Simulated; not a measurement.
System: W₃N₄, space group Pm-3m (No. 221).

Structure:
```xyz
7
Lattice="4.1799 0.0000 0.0000 0.0000 4.1799 0.0000 0.0000 0.0000 4.1799" Properties=species:S:1:pos:R:3 pbc="T T T"
W     2.0899    2.0899    0.0000
W     0.0000    2.0899    2.0899
W     2.0899    0.0000    2.0899
N     2.0899    2.0899    2.0899
N     2.0899    0.0000    0.0000
N     0.0000    2.0899    0.0000
N     0.0000    0.0000    2.0899
```

Computed with an electronic-structure code: all atoms of one element of a crystal moved along a line, all else fixed, by plane-wave density functional theory with PAW datasets, free energies less that of the undisturbed cell; scalar-relativistic. Level: PBEsol, no spin polarisation.

wave cutoff 420 eV; k mesh 10×10×10; occupations Gaussian; smearing width 0.15 eV; k shift (0, 0, 0) (mesh steps); start relaxed; moved element W; direction (0, 1, 0) (Cartesian unit vector).

The points at displacement −0.375, −0.125, 0.25 and 0.5 follow from computed ones by symmetry.

What does the calculation give for the energy change against displacement? The displacement takes the values −0.5000, −0.3750, −0.2500, −0.1250, 0.0000, 0.0625, 0.1250, 0.1875, 0.2500, 0.3125, 0.3750, 0.4375, 0.5000 Å.

The energy rises on both sides of the starting structure, which is therefore the lowest of these points. The energy change is 7.32 eV/cell at displacement −0.5000 Å and 7.32 eV/cell at 0.5000 Å; the lowest computed point is at displacement 0.0000 Å (0.00 eV/cell).

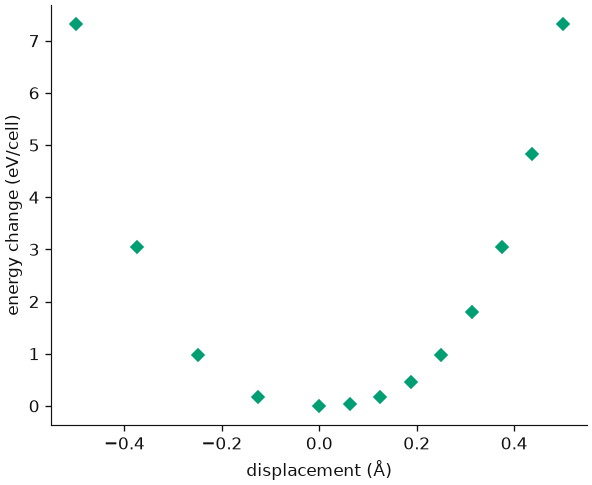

Caveats: atoms far too close at some points of the scan.

Cost: 9 of the runs behind this (PBEsol single point; inputs of 7 atoms) took 3.6 to 18 s of wall time each (median 13 s), on 2 threads of Intel Xeon at 2.7 GHz. Launch command: `dft run input.yaml --threads 2 --pin off --max-ram 5120MiB --backend cpu --events-out ev --progress --plain --runs-dir out`. The hosts were shared, so the times are rough. The program was a development build.
